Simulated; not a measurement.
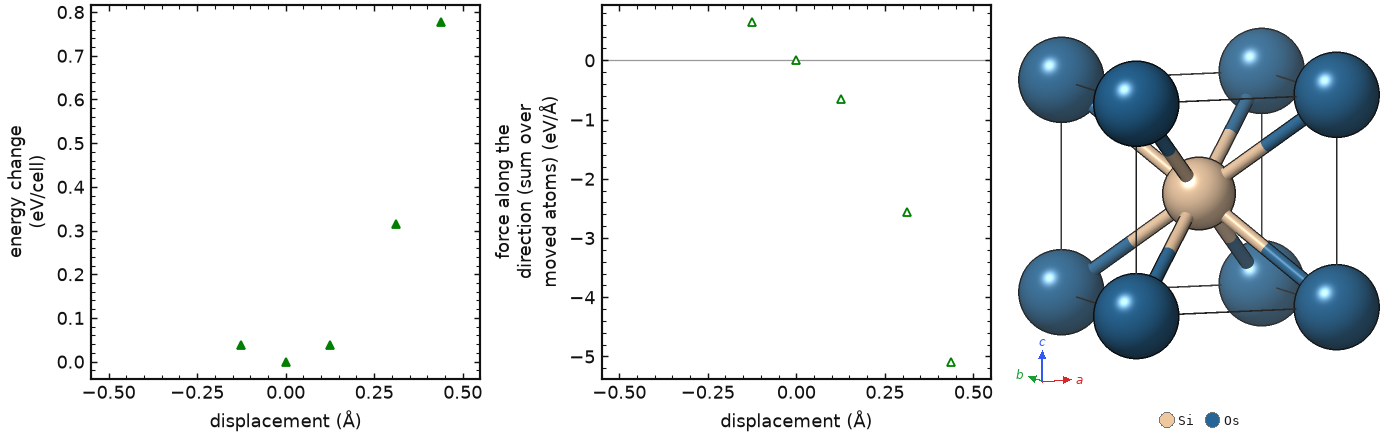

Plotted: energy change and force along the direction (sum over moved atoms) against displacement for SiOs, space group Pm-3m (No. 221). The cell is drawn beside the plot.

Starting cell:
```
CELL_PARAMETERS angstrom
2.93779 0.00000 0.00000
0.00000 2.93779 0.00000
0.00000 0.00000 2.93779
ATOMIC_POSITIONS crystal
Si 0.50000 0.50000 0.50000
Os 0.00000 0.00000 0.00000
```

Computed with an electronic-structure code: all atoms of one element of a crystal moved along a line, all else fixed, by plane-wave density functional theory with PAW datasets, free energies less that of the undisturbed cell; scalar-relativistic. Level: LDA, no spin polarisation.

| setting | value |
| --- | --- |
| wave cutoff | 420 eV |
| k mesh | 16×16×16 |
| occupations | Gaussian |
| smearing width | 0.15 eV |
| k shift | (0, 0, 0) (mesh steps) |
| start | as given |
| moved element | Si |
| direction | (−0.5774, −0.5774, −0.5774) (Cartesian unit vector) |

The points at displacement −0.375, −0.125, 0.25 and 0.5 follow from computed ones by symmetry.

The points at displacement −0.5000 Å, −0.3750 Å, −0.2500 Å, 0.2500 Å, 0.3750 Å and 0.5000 Å are left out of the plot. What values does the calculation give there?

```csv
displacement (Å),energy change (eV/cell),force along the direction (sum over moved atoms) (eV/Å)
-0.5000,1.15,6.9
-0.3750,0.51,3.7
-0.2500,0.18,1.7
0.2500,0.18,-1.7
0.3750,0.51,-3.7
0.5000,1.15,-6.9
```

Caveats: reference crystal is not relaxed.

Cost: 7 of the runs behind this (LDA single point; inputs of 2 atoms) took 3.3 to 15 s of wall time each (median 14 s), on one thread (processor not recorded). Launch command: `dft run input.yaml --threads 1 --pin off --max-ram 1228MiB --backend cpu --events-out ev --progress --plain --runs-dir out`. The program was a development build.
